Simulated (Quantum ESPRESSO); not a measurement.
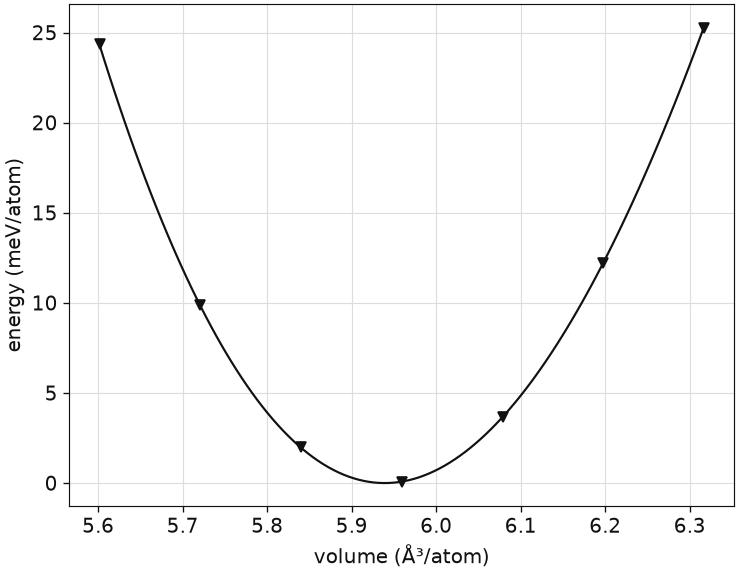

The picture above shows the energy against volume for BN, space group F-43m (No. 216).

Structure:
```yaml
crystal:
  lattice:
    - [0.00000, 1.81300, 1.81300]
    - [1.81300, 0.00000, 1.81300]
    - [1.81300, 1.81300, 0.00000]
  atoms:
    - { symbol: N, position: [0.25000, 0.25000, 0.25000] }
    - { symbol: B, position: [0.00000, 0.00000, 0.00000] }
```

Calculation (Quantum ESPRESSO 7.5): plane-wave DFT, no spin polarisation; energies at scaled volumes of the given cell, shape and fractions fixed, counted from the fit's minimum, third-order Birch-Murnaghan fit. Level: PBE.

```csv
setting,value
k mesh,13×13×13
occupations,Fermi–Dirac
smearing width,0.05 eV
potentials,SSSP 1.3 efficiency PBE
wave cutoff,816.3 eV
density cutoff,6531 eV
```

This calculation gives: equilibrium volume 5.94 Å³/atom and bulk modulus 372 GPa.

Now B is replaced by Al on all its sites, which gives AlN in the same structure. The second calculation uses k mesh 10×10×10. How do these quantities change?

The equilibrium volume rises from 5.94 to 10.69 Å³/atom (+80 %) and the bulk modulus falls from 372 to 194 GPa (−48 %).

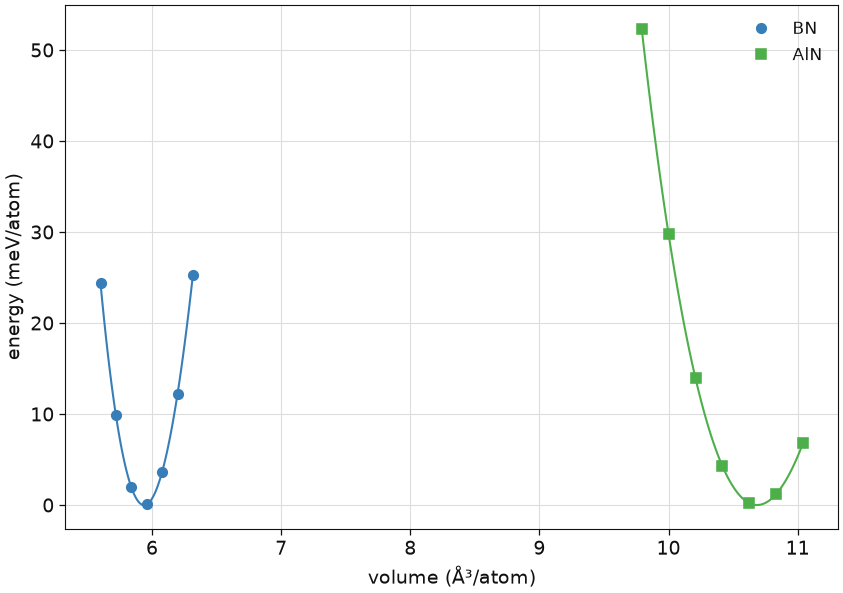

The two results together.

V0 and the bulk modulus come from third-order Birch–Murnaghan fits.

Of two timed runs behind this (PBE equation of state; inputs of 2 atoms), the shorter took 38 s of wall time and the longer 98 s, on one thread of Arm Neoverse V2 or Intel Xeon Platinum 8581C (Emerald Rapids). Launch command: `OMP_NUM_THREADS=1 pw.x -in pw.in > pw.out`. The hosts were shared with other jobs.
